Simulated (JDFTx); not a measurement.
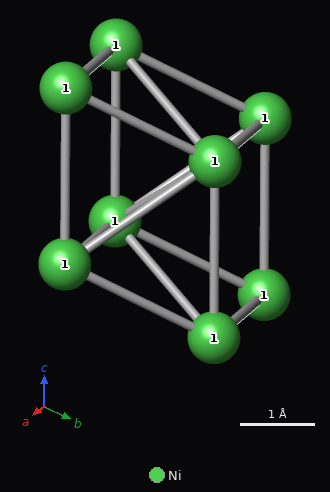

The structure (ball-and-stick view of the reduced cell, seen slightly off an axis; atoms are numbered from 1 in the order of the input).

**Run report: Ni, converge calculation**

The run: converge calculation of Ni (P-1, 1 atom in the cell). Method and program: Kohn-Sham DFT of a periodic cell, PBEsol, PseudoDojo-SR-PBEsol-0.4-stringent, spin-polarised (JDFTx 1.7.0 (patched build)).

The structure derives from a Materials Project entry.

### The program's output
```
*************** JDFTx 1.7.0 (patched build) ***************

Input parsed successfully to the following command list (including defaults):
[... the input with its defaults ...]

---------- Setting up symmetries ----------

Non-trivial transmission matrix:
[   1   1   0  ]
[  -1   0   0  ]
[   0  -1   1  ]
with reduced lattice vectors:
[     -3.217387     -3.208611      3.239886  ]
[      3.289860      0.008364      3.312359  ]
[     -0.000412      3.301849      0.039639  ]

Found 2 point-group symmetries of the bravais lattice
Found 2 space-group symmetries with basis
Applied RMS atom displacement 0 bohrs to make symmetries exact.

---------- Initializing the Grid ----------
R =
[     0.031275      3.24866      3.23989  ]
[      3.32072     0.030863      3.31236  ]
[      3.34149       3.3419    0.0396389  ]
unit cell volume = 70.8037
G =
[  -0.982216   0.949404   0.946045  ]
[   0.970522  -0.960603    0.94555  ]
[   0.975653    0.95404  -0.957244  ]
Minimum fftbox size, Smin = [  32  32  32  ]
Chosen fftbox size, S = [  32  32  32  ]

---------- Exchange Correlation functional ----------
Initalized PBEsol GGA exchange.
Initalized PBEsol GGA correlation.

---------- Setting up pseudopotentials ----------
Width of ionic core gaussian charges (only for fluid interactions / plotting) set to 0

Reading pseudopotential file 'pseudo/Ni.upf':
  'Ni' pseudopotential, 'PBESOL' functional
  Generated using ONCVPSP code by D. R. Hamann
  18 valence electrons, 4 orbitals, 6 projectors, 1001 radial grid points, with lMax = 2
    3S    l: 0   occupation:  2.0   eigenvalue: -4.070998
    3P    l: 1   occupation:  6.0   eigenvalue: -2.618562
    3D    l: 2   occupation:  8.0   eigenvalue: -0.327098
    4S    l: 0   occupation:  2.0   eigenvalue: -0.208097
  Core radius for overlap checks: 1.51 bohrs.

Initialized 1 species with 1 total atoms.

Folded 1 k-points by 6x6x6 to 216 k-points.

---------- Setting up k-points, bands, fillings ----------
Reduced to 112 k-points under symmetry.
Computing the number of bands and number of electrons
Calculating initial fillings.
nElectrons:  18.000000   nBands: 15   nStates: 224

----- Setting up reduced wavefunction bases (one per k-point) -----
average nbasis = 1304.894 , ideal nbasis = 1304.859

---------- Setting up ewald sum ----------
Optimum gaussian width for ewald sums = 1.675391 bohr.
Real space sum over 2197 unit cells with max indices [  6  6  6  ]
Reciprocal space sum over 2197 terms with max indices [  6  6  6  ]

---------- Allocating electronic variables ----------
Initializing wave functions:  linear combination of atomic orbitals
Note: number of bands (15) exceeds available atomic orbitals (10)
Ni (M=1) pseudo-atom majority spin occupations:   s ( 1 0.5 )  p ( 3 )  d ( 5 )
Ni (M=1) pseudo-atom minority spin occupations:   s ( 1 0 )  p ( 3 )  d ( 4.5 )
	FillingsUpdate:  mu: +1.510580034  nElectrons: 18.000000  magneticMoment: [ Abs: 0.01333  Tot: +0.00000 ]
LCAOMinimize: Iter:   0  F: -163.5556420681108420  |grad|_K:  6.139e-03  alpha:  1.000e+00
	FillingsUpdate:  mu: +1.431238927  nElectrons: 18.000000  magneticMoment: [ Abs: 0.02225  Tot: +0.00000 ]
LCAOMinimize: Iter:   1  F: -163.9503452989773962  |grad|_K:  6.466e-03  alpha:  1.742e-01  linmin: -3.256e-01  cgtest:  7.302e-01
LCAOMinimize: 	Wrong curvature in test step, increasing alphaT to 5.225235e-01.
[... 20 lines of inner loops ...]
LCAOMinimize: Iter:   9  F: -165.2401074409845023  |grad|_K:  1.456e-06  alpha:  5.509e-01  linmin: -6.805e-06  cgtest: -3.280e-03
	FillingsUpdate:  mu: +0.705753504  nElectrons: 18.000000  magneticMoment: [ Abs: 0.72635  Tot: +0.63861 ]
LCAOMinimize: Iter:  10  F: -165.2401074739765932  |grad|_K:  2.977e-07  alpha:  6.172e-01  linmin: -3.850e-04  cgtest:  1.067e-03
LCAOMinimize: Converged (|Delta F|<1.000000e-06 for 2 iters).

-------- Electronic minimization -----------
Will mix electronic density at each iteration.
	FillingsUpdate:  mu: +0.705753504  nElectrons: 18.000000  magneticMoment: [ Abs: 0.72635  Tot: +0.63861 ]
	FillingsUpdate:  mu: +0.705245071  nElectrons: 18.000000  magneticMoment: [ Abs: 0.72635  Tot: +0.63861 ]
SCF: Cycle:  0   F: -165.246958475570523   dF: -6.851e-03   |Residual|: 4.565e-02   |deigs|: 2.824e-01
	FillingsUpdate:  mu: +0.693218595  nElectrons: 18.000000  magneticMoment: [ Abs: 0.73533  Tot: +0.63854 ]
SCF: Cycle:  1   F: -165.247798557448277   dF: -8.401e-04   |Residual|: 1.683e-02   |deigs|: 1.141e-02
	FillingsUpdate:  mu: +0.698294579  nElectrons: 18.000000  magneticMoment: [ Abs: 0.73793  Tot: +0.63785 ]
SCF: Cycle:  2   F: -165.248095461960645   dF: -2.969e-04   |Residual|: 7.262e-03   |deigs|: 4.311e-03
	FillingsUpdate:  mu: +0.698104331  nElectrons: 18.000000  magneticMoment: [ Abs: 0.74272  Tot: +0.63924 ]
SCF: Cycle:  3   F: -165.248101654440944   dF: -6.192e-06   |Residual|: 1.017e-03   |deigs|: 4.380e-04
	FillingsUpdate:  mu: +0.698091542  nElectrons: 18.000000  magneticMoment: [ Abs: 0.74046  Tot: +0.63823 ]
SCF: Cycle:  4   F: -165.248101784173485   dF: -1.297e-07   |Residual|: 4.306e-04   |deigs|: 1.638e-04
SCF: Converged (|Delta E|<1.000000e-05 for 2 iters).

WARNING: filled levels still moved by 2.7e-05 Eh in the last cycle and may be farther than that from their end: converge the SCF further.
Setting wave functions to eigenvectors of Hamiltonian

# Stress tensor in Cartesian coordinates [Eh/a0^3]:
[  1.16637e-05   4.0844e-05  6.98254e-05  ]
[   4.0844e-05  0.000141688  6.08568e-05  ]
[  6.98254e-05  6.08568e-05  0.000182299  ]

# Ionic positions in lattice coordinates:
ion Ni   0.006509000000000   0.011440000000000  -0.032895000000000 1

# Forces in Cartesian coordinates:
force Ni   0.000000000000000   0.000000000000000   0.000000000000000 1

# Energy components:
   Eewald =     -113.0967957127144814
       EH =       46.7420175218543932
     Eloc =     -134.3421092626119275
      Enl =      -27.8907910943727515
      Exc =      -21.6652179454871536
 Exc_core =        3.8082462453916279
       KE =       81.1969592025719180
-------------------------------------
     Etot =     -165.2476910453683843
       TS =        0.0004107388050894
-------------------------------------
        F =     -165.2481017841734854

IonicMinimize: Iter:   0  F: -165.248101784173485  |grad|_K:  0.000e+00
IonicMinimize: Converged (|grad|_K<1.000000e-04).

#--- Lowdin population analysis ---
# oxidation-state Ni +0.232
# magnetic-moments Ni +0.668

Dumping 'run.eigStats' ...
	eMin: -3.100100 at state 0 ( [ +0.000000 +0.000000 +0.000000 ] spin 1 )
	HOMO: +0.698081 at state 118 ( [ +0.000000 +0.166667 +0.333333 ] spin -1 )
	mu  : +0.698092
	LUMO: +0.698191 at state 192 ( [ +0.333333 -0.333333 +0.000000 ] spin -1 )
	eMax: +2.085065 at state 60 ( [ +0.333333 +0.000000 -0.333333 ] spin 1 )
	HOMO-LUMO gap: +0.000110
	Optical gap  : +0.006397 at state 169 ( [ +0.333333 +0.000000 +0.166667 ] spin -1 )
Done!
```

The run was set up as follows.

### The input
```
include Ni.lattice
coords-type Lattice
include Ni.ionpos

ion-species pseudo/Ni.upf
elec-cutoff 53
elec-ex-corr gga-PBEsol
kpoint-folding 6 6 6
elec-smearing Fermi 0.0018374661
elec-n-bands 15
spintype z-spin
initial-magnetic-moments Ni 1
elec-initial-magnetization 1 no
electronic-SCF nIterations 100 energyDiffThreshold 1e-05
electronic-minimize nIterations 30 energyDiffThreshold 1e-7
forces-output-coords Cartesian

dump-name run.$VAR
dump End Ecomponents EigStats BandEigs Kpoints Forces Stress
```

### File Ni.lattice
```
lattice \
    0.0312749674     3.2486621959     3.2398863078 \
    3.3207231222     0.0308630071     3.3123591944 \
    3.3414874329     3.3418993932     0.0396388952
```

### File Ni.ionpos
```
ion Ni     0.0065090000     0.0114400000    -0.0328950000 1
```

Run as:
```bash
jdftx -c 1 -i Ni.in -o Ni.out
```

### Results in brief

- outcome: converged
- space group (tolerance 0.01 Å): P-1 (2)
- electrons treated: 18
- free energy: −4496.6299 eV
- Fermi energy: 18.996 eV
- gap on the k-point mesh: none (metallic)
- net moment of the cell: 0.64 μB
- integrated absolute moment: 0.74 μB
- pressure: −3.29 GPa
- largest force (length of the vector): under 0.001 eV/Å
- hardware: 1 thread of Intel Xeon @ 2.90GHz (Ice Lake), 64 GiB of memory available, shared host
- wall time: 52 s
- peak memory: 0.19 GiB

### Remarks

Settings noted for this run: energyDiffThreshold set to 1e-05. The settings depart from the standard set-up of this series, which can bear on the numbers. Notes on the run: WARNING: filled levels still moved by 2.7e-05 Eh in the last cycle and may be farther than that from their end: converge the SCF further. Points of doubt noted for this run: coarse mesh.
